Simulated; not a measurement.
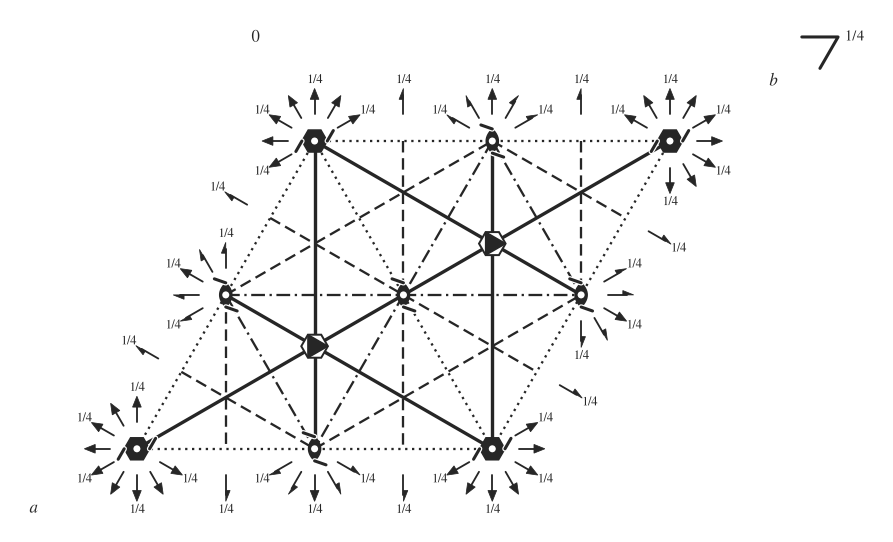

Symmetry elements of a space group, projected down c, computed from the operations of a computed or model structure of composition CrTe.

Graphical symbols as in the International Tables (origin upper left, heights as fractions; handed screw axes are marked by their printed symbols).

Question: Give the Hermann–Mauguin symbol and number.

Answer: P6₃/mmc (No. 194); primitive hexagonal, point group 6/mmm, 24 general positions a cell.

Question: List the elements shown.

Answer: −6 axes along c at (1/3, 2/3), (2/3, 1/3); 6₃ axes along c at (0, 0); 2₁ axes along c at (0, 1/2), (1/2, 0), (1/2, 1/2); inversion centres at (0, 0), (0, 1/2), (1/2, 0), (1/2, 1/2); mirror planes holding c and [1 2 0] or [2 1 0] or [−1 1 0]; in-plane glide planes holding c and [1 2 0] or [2 1 0] or [−1 1 0]; c glide planes normal to a*, at x = 0; n glide planes normal to a*, at x = 1/2; c glide planes normal to b*, at y = 0; n glide planes normal to b*, at y = 1/2; c glide planes holding c and [1 1 0]; diagonal glide planes holding c and [1 1 0]; a mirror plane normal to c at height 1/4; 2 axes along [1 1 0] at height 0; 2 axes along [1 2 0] at height 1/4; 2 axes along [2 1 0] at height 1/4; 2 axes along [−1 1 0] at height 1/4; 2 axes along a at height 0; 2 axes along b at height 0; 2₁ axes along [1 1 0] at height 0; 2₁ axes along [1 2 0] at height 1/4; 2₁ axes along [2 1 0] at height 1/4; 2₁ axes along [−1 1 0] at height 1/4; 2₁ axes along a at height 0; 2₁ axes along b at height 0. Heights repeat every half period; positions are (a, b) fractions, modulo 1.

Question: Write the general positions (in any order).

Answer: x, y, z
−x, −y, −z
x−y, x, z+1/2
−x+y, −x, −z+1/2
−y, x−y, z
y, −x+y, −z
−x, −y, z+1/2
x, y, −z+1/2
−x+y, −x, z
x−y, x, −z
y, −x+y, z+1/2
−y, x−y, −z+1/2
−y, −x, −z+1/2
y, x, z+1/2
−x, −x+y, −z
x, x−y, z
−x+y, y, −z+1/2
x−y, −y, z+1/2
y, x, −z
−y, −x, z
x, x−y, −z+1/2
−x, −x+y, z+1/2
x−y, −y, −z
−x+y, y, z

The calculation behind this (4 atoms in its input) took 4.9 s of wall time on 2 threads (processor not recorded). The program was a development build.
